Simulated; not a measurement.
Geometry relaxation of SnO2 (part 3 of 3)

SnO2 (slab, 24 atoms in the cell); DFT PBE+D3(BJ), scalar-relativistic, plane waves, PAW, no spin polarisation; cutoff 420 eV, 3×2×1 k-mesh, Gaussian smearing of 0.05 eV. The structure derives from an entry of the Crystallography Open Database. The input holds or restrains some coordinates. It belongs to a series of runs on one base structure; here: clean slab, lower planes held.

**Output, continued**
```
--- Relaxed structure (4 steps of the walk, 4 accepted, 0 SCFs on fresh bases) ---
  F+E_penalty+E_count = -57268.95787618 eV   max|allowed force component| = 2.925e-2 eV/Å
  atoms:
    - { symbol: O, position: [0.0, 0.0, 0.3633591963] }
    - { symbol: O, position: [0.5, 0.0, 0.3633591963] }
    - { symbol: Sn, position: [0.0, 0.49999999999999994, 0.42302610649999994] }
    - { symbol: Sn, position: [0.5, 0.49999999999999994, 0.42302610649999994] }
    - { symbol: Sn, position: [0.25, 0.0, 0.42302610649999994] }
    - { symbol: Sn, position: [0.75, 0.0, 0.42302610649999994] }
    - { symbol: O, position: [0.25, 0.30621056249999995, 0.42302610649999994] }
    - { symbol: O, position: [0.75, 0.30621056249999995, 0.42302610649999994] }
    - { symbol: O, position: [0.25, 0.6937894374999999, 0.42302610649999994] }
    - { symbol: O, position: [0.75, 0.6937894374999999, 0.42302610649999994] }
    - { symbol: O, position: [0.0, 0.0, 0.48269301659999997] }
    - { symbol: O, position: [0.5, 0.0, 0.48269301659999997] }
    - { symbol: O, position: [-2.4040995444929967e-31, 0.49999999999999994, 0.5166932246156464] }
    - { symbol: O, position: [0.5, 0.49999999999999994, 0.5166932246156464] }
    - { symbol: Sn, position: [3.052824818403805e-31, -3.551347922632086e-36, 0.5738361654148667] }
    - { symbol: Sn, position: [0.5, -7.102695845264172e-36, 0.5738361654148667] }
    - { symbol: Sn, position: [0.25, 0.49999999999999994, 0.5842146991824536] }
    - { symbol: Sn, position: [0.75, 0.49999999999999994, 0.5842146991824536] }
    - { symbol: O, position: [0.25, 0.8141517313144373, 0.5860087117333067] }
    - { symbol: O, position: [0.75, 0.8141517313144373, 0.5860087117333068] }
    - { symbol: O, position: [0.25, 0.18584826868556253, 0.5860087117333068] }
    - { symbol: O, position: [0.75, 0.18584826868556253, 0.5860087117333068] }
    - { symbol: O, position: [0.0, 0.49999999999999994, 0.6379272904618305] }
    - { symbol: O, position: [0.5, 0.49999999999999994, 0.6379272904618305] }
```

**Trajectory as extended XYZ (Å, eV, eV/Å), 4 frames, from step=1 to step=4**
```
24
Lattice="6.4601 0.0000 0.0000 0.0000 6.7789 0.0000 0.0000 0.0000 22.0168" Properties=species:S:1:pos:R:3:forces:R:3 step=1 energy=-57268.00079
O     0.0000    0.0000    8.0000    0.0000   0.0000   1.0712
O     3.2300    0.0000    8.0000    0.0000   0.0000   1.0712
Sn    0.0000    3.3894    9.3137    0.0000   0.0000   1.9953
Sn    3.2300    3.3894    9.3137    0.0000   0.0000   1.9953
Sn    1.6150    0.0000    9.3137    0.0000   0.0000  -2.6964
Sn    4.8451    0.0000    9.3137    0.0000   0.0000  -2.6964
O     1.6150    2.0758    9.3137    0.0000   1.3178  -0.6645
O     4.8451    2.0758    9.3137    0.0000   1.3178  -0.6645
O     1.6150    4.7031    9.3137    0.0000  -1.3178  -0.6645
O     4.8451    4.7031    9.3137    0.0000  -1.3178  -0.6645
O     0.0000    0.0000   10.6273    0.0000   0.0000   1.4786
O     3.2300    0.0000   10.6273    0.0000   0.0000   1.4786
O     0.0000    3.3894   11.3894    0.0000   0.0000  -1.4805
O     3.2300    3.3894   11.3894    0.0000   0.0000  -1.4805
Sn    0.0000    0.0000   12.7031    0.0000   0.0000  -1.9940
Sn    3.2300    0.0000   12.7031    0.0000   0.0000  -1.9940
Sn    1.6150    3.3894   12.7031    0.0000   0.0000   2.6969
Sn    4.8451    3.3894   12.7031    0.0000   0.0000   2.6969
O     1.6150    5.4652   12.7031    0.0000   1.3183   0.6641
O     4.8451    5.4652   12.7031    0.0000   1.3183   0.6641
O     1.6150    1.3137   12.7031    0.0000  -1.3183   0.6641
O     4.8451    1.3137   12.7031    0.0000  -1.3183   0.6641
O     0.0000    3.3894   14.0168    0.0000   0.0000  -1.0698
O     3.2300    3.3894   14.0168    0.0000   0.0000  -1.0698
24
Lattice="6.4601 0.0000 0.0000 0.0000 6.7789 0.0000 0.0000 0.0000 22.0168" Properties=species:S:1:pos:R:3:forces:R:3 step=2 energy=-57268.88885
O     0.0000    0.0000    8.0000    0.0000   0.0000   1.1563
O     3.2300    0.0000    8.0000    0.0000   0.0000   1.1563
Sn    0.0000    3.3894    9.3137    0.0000   0.0000   2.6003
Sn    3.2300    3.3894    9.3137    0.0000   0.0000   2.6003
Sn    1.6150    0.0000    9.3137    0.0000   0.0000  -3.0675
Sn    4.8451    0.0000    9.3137    0.0000   0.0000  -3.0675
O     1.6150    2.0758    9.3137    0.0000   1.2035  -0.7103
O     4.8451    2.0758    9.3137    0.0000   1.2035  -0.7103
O     1.6150    4.7031    9.3137    0.0000  -1.2035  -0.7103
O     4.8451    4.7031    9.3137    0.0000  -1.2035  -0.7103
O     0.0000    0.0000   10.6273    0.0000   0.0000   1.1458
O     3.2300    0.0000   10.6273    0.0000   0.0000   1.1458
O     0.0000    3.3894   11.4049    0.0000   0.0000  -0.6034
O     3.2300    3.3894   11.4049    0.0000   0.0000  -0.6034
Sn    0.0000    0.0000   12.6480    0.0000   0.0000  -0.3347
Sn    3.2300    0.0000   12.6480    0.0000   0.0000  -0.3347
Sn    1.6150    3.3894   12.8416    0.0000   0.0000   0.9084
Sn    4.8451    3.3894   12.8416    0.0000   0.0000   0.9084
O     1.6150    5.5096   12.8704    0.0000   0.2269   0.0944
O     4.8451    5.5096   12.8704    0.0000   0.2269   0.0944
O     1.6150    1.2693   12.8704    0.0000  -0.2269   0.0944
O     4.8451    1.2693   12.8704    0.0000  -0.2269   0.0944
O     0.0000    3.3894   14.0749    0.0000   0.0000  -0.5774
O     3.2300    3.3894   14.0749    0.0000   0.0000  -0.5774
24
Lattice="6.4601 0.0000 0.0000 0.0000 6.7789 0.0000 0.0000 0.0000 22.0168" Properties=species:S:1:pos:R:3:forces:R:3 step=3 energy=-57268.95708
O     0.0000    0.0000    8.0000    0.0000   0.0000   1.1918
O     3.2300    0.0000    8.0000    0.0000   0.0000   1.1918
Sn    0.0000    3.3894    9.3137    0.0000   0.0000   2.4568
Sn    3.2300    3.3894    9.3137    0.0000   0.0000   2.4568
Sn    1.6150    0.0000    9.3137    0.0000   0.0000  -3.2123
Sn    4.8451    0.0000    9.3137    0.0000   0.0000  -3.2123
O     1.6150    2.0758    9.3137    0.0000   1.1445  -0.7386
O     4.8451    2.0758    9.3137    0.0000   1.1445  -0.7386
O     1.6150    4.7031    9.3137    0.0000  -1.1445  -0.7386
O     4.8451    4.7031    9.3137    0.0000  -1.1445  -0.7386
O     0.0000    0.0000   10.6273    0.0000   0.0000   1.0303
O     3.2300    0.0000   10.6273    0.0000   0.0000   1.0303
O     0.0000    3.3894   11.3778    0.0000   0.0000  -0.0679
O     3.2300    3.3894   11.3778    0.0000   0.0000  -0.0679
Sn    0.0000    0.0000   12.6321    0.0000   0.0000   0.0145
Sn    3.2300    0.0000   12.6321    0.0000   0.0000   0.0145
Sn    1.6150    3.3894   12.8582    0.0000   0.0000  -0.0329
Sn    4.8451    3.3894   12.8582    0.0000   0.0000  -0.0329
O     1.6150    5.5211   12.8993    0.0000  -0.0478   0.0055
O     4.8451    5.5211   12.8993    0.0000  -0.0478   0.0055
O     1.6150    1.2578   12.8993    0.0000   0.0478   0.0055
O     4.8451    1.2578   12.8993    0.0000   0.0478   0.0055
O     0.0000    3.3894   14.0351    0.0000   0.0000   0.0873
O     3.2300    3.3894   14.0351    0.0000   0.0000   0.0873
24
Lattice="6.4601 0.0000 0.0000 0.0000 6.7789 0.0000 0.0000 0.0000 22.0168" Properties=species:S:1:pos:R:3:forces:R:3 step=4 energy=-57268.95788
O     0.0000    0.0000    8.0000    0.0000   0.0000   1.1919
O     3.2300    0.0000    8.0000    0.0000   0.0000   1.1919
Sn    0.0000    3.3894    9.3137    0.0000   0.0000   2.4469
Sn    3.2300    3.3894    9.3137    0.0000   0.0000   2.4469
Sn    1.6150    0.0000    9.3137    0.0000   0.0000  -3.2134
Sn    4.8451    0.0000    9.3137    0.0000   0.0000  -3.2134
O     1.6150    2.0758    9.3137    0.0000   1.1434  -0.7408
O     4.8451    2.0758    9.3137    0.0000   1.1434  -0.7408
O     1.6150    4.7031    9.3137    0.0000  -1.1434  -0.7408
O     4.8451    4.7031    9.3137    0.0000  -1.1434  -0.7408
O     0.0000    0.0000   10.6273    0.0000   0.0000   1.0686
O     3.2300    0.0000   10.6273    0.0000   0.0000   1.0686
O     0.0000    3.3894   11.3759    0.0000   0.0000   0.0293
O     3.2300    3.3894   11.3759    0.0000   0.0000   0.0293
Sn    0.0000    0.0000   12.6340    0.0000   0.0000  -0.0140
Sn    3.2300    0.0000   12.6340    0.0000   0.0000  -0.0140
Sn    1.6150    3.3894   12.8625    0.0000   0.0000  -0.0134
Sn    4.8451    3.3894   12.8625    0.0000   0.0000  -0.0134
O     1.6150    5.5190   12.9020    0.0000   0.0082   0.0008
O     4.8451    5.5190   12.9020    0.0000   0.0082   0.0008
O     1.6150    1.2598   12.9020    0.0000  -0.0082   0.0008
O     4.8451    1.2598   12.9020    0.0000  -0.0082   0.0008
O     0.0000    3.3894   14.0451    0.0000   0.0000  -0.0160
O     3.2300    3.3894   14.0451    0.0000   0.0000  -0.0160
```

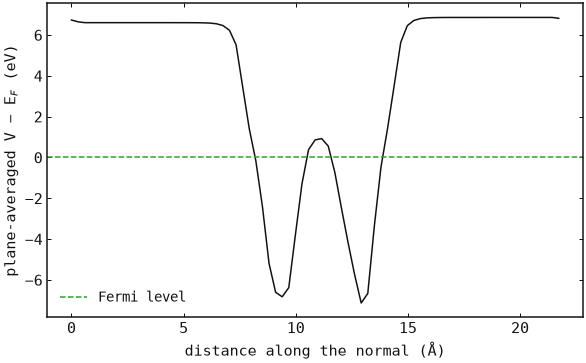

Fig. 1: Plane average of the electrostatic potential energy of an electron across the cell, from the Fermi level. The vacuum level lies 6.86 eV above the Fermi level on the upper side and 6.61 eV on the lower.

This output came from the following input.

**Input file**
```yaml
crystal:
  lattice:
    - [6.4600898524, 0.0, 0.0]
    - [0.0, 6.778869553, 0.0]
    - [0.0, 0.0, 22.0167814121]
  atoms:
    - { symbol: O, position: [0.0, 0.0, 0.3633591963] }
    - { symbol: O, position: [0.5, 0.0, 0.3633591963] }
    - { symbol: Sn, position: [0.0, 0.5, 0.4230261065] }
    - { symbol: Sn, position: [0.5, 0.5, 0.4230261065] }
    - { symbol: Sn, position: [0.25, 0.0, 0.4230261065] }
    - { symbol: Sn, position: [0.75, 0.0, 0.4230261065] }
    - { symbol: O, position: [0.25, 0.3062105625, 0.4230261065] }
    - { symbol: O, position: [0.75, 0.3062105625, 0.4230261065] }
    - { symbol: O, position: [0.25, 0.6937894375, 0.4230261065] }
    - { symbol: O, position: [0.75, 0.6937894375, 0.4230261065] }
    - { symbol: O, position: [0.0, 0.0, 0.4826930166] }
    - { symbol: O, position: [0.5, 0.0, 0.4826930166] }
    - { symbol: O, position: [0.0, 0.5, 0.5173069834] }
    - { symbol: O, position: [0.5, 0.5, 0.5173069834] }
    - { symbol: Sn, position: [0.0, 0.0, 0.5769738935] }
    - { symbol: Sn, position: [0.5, 0.0, 0.5769738935] }
    - { symbol: Sn, position: [0.25, 0.5, 0.5769738935] }
    - { symbol: Sn, position: [0.75, 0.5, 0.5769738935] }
    - { symbol: O, position: [0.25, 0.8062105625, 0.5769738935] }
    - { symbol: O, position: [0.75, 0.8062105625, 0.5769738935] }
    - { symbol: O, position: [0.25, 0.1937894375, 0.5769738935] }
    - { symbol: O, position: [0.75, 0.1937894375, 0.5769738935] }
    - { symbol: O, position: [0.0, 0.5, 0.6366408037] }
    - { symbol: O, position: [0.5, 0.5, 0.6366408037] }
basis:
  ecutwfc: 420
kpoints:
  mp_grid: { grid: [3, 2, 1] }
hamiltonian:
  xc: pbe
  dispersion: d3bj
scf:
  occupations: { method: gaussian, width: 0.05 }
output:
  forces: true
  eigenvalues: true
relax:
  adjacent_minimum: "off"
  f_tol: 0.03
  max_steps: 70
  constraints: [{ sites: [0, 1, 2, 3, 4, 5, 6, 7, 8, 9, 10, 11] }]
efield:
  axis: 3
  dipole_correction: true
  ramp_width: 0.04
```

Run as:
```bash
dft run input.yaml --threads 4 --pin off --max-ram 10240MiB --backend cpu --events-out ev --progress --plain --runs-dir out
```

**Summary**

- outcome: converged under the restraints of the input
- electrons treated: 208
- free energy: −57268.9579 eV
- vacuum level above the Fermi level, top face: 6.86 eV
- vacuum level above the Fermi level, bottom face: 6.61 eV
- Fermi energy: −1.584 eV
- gap on the k-point mesh: 0.48 eV
- final volume: 964.16 Å³
- vacuum level above the Fermi level (upper face): 6.86 eV
- largest force (length of the vector) at the end, held atoms and coordinates included: 3.213 eV/Å
- hardware: 4 threads of Arm Neoverse V1, 24 GiB of memory available, shared host
- wall time: 86 s (CPU time 4.5 min)
- peak memory: 2 GiB
